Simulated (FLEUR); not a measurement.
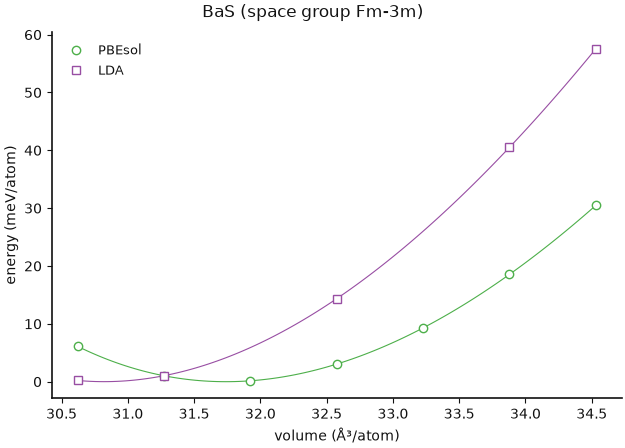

The figure shows the energy against volume, with one curve for each functional, for BaS (space group Fm-3m).

Calculation (FLEUR MaX-R8.1 (later development tree)): all-electron LAPW DFT, no spin polarisation; energies at scaled volumes of the given cell, shape and fractions fixed, counted from the fit's minimum, third-order Birch-Murnaghan fit. All runs: no spin polarisation.

| setting | value |
| --- | --- |
| k mesh | 7×7×7 |
| occupations | Fermi–Dirac |
| smearing width | 0.05 eV |
| potentials | all electron |

The numbers behind the figure:

PBEsol:
| volume (Å³/atom) | energy (meV/atom) |
| --- | --- |
| 30.62 | 6.10 |
| 31.27 | 1.02 |
| 31.92 | 0.15 |
| 32.58 | 3.05 |
| 33.23 | 9.30 |
| 33.88 | 18.55 |
| 34.53 | 30.48 |

LDA:
| volume (Å³/atom) | energy (meV/atom) |
| --- | --- |
| 30.62 | 0.21 |
| 31.27 | 1.03 |
| 32.58 | 14.35 |
| 33.88 | 40.52 |
| 34.53 | 57.56 |
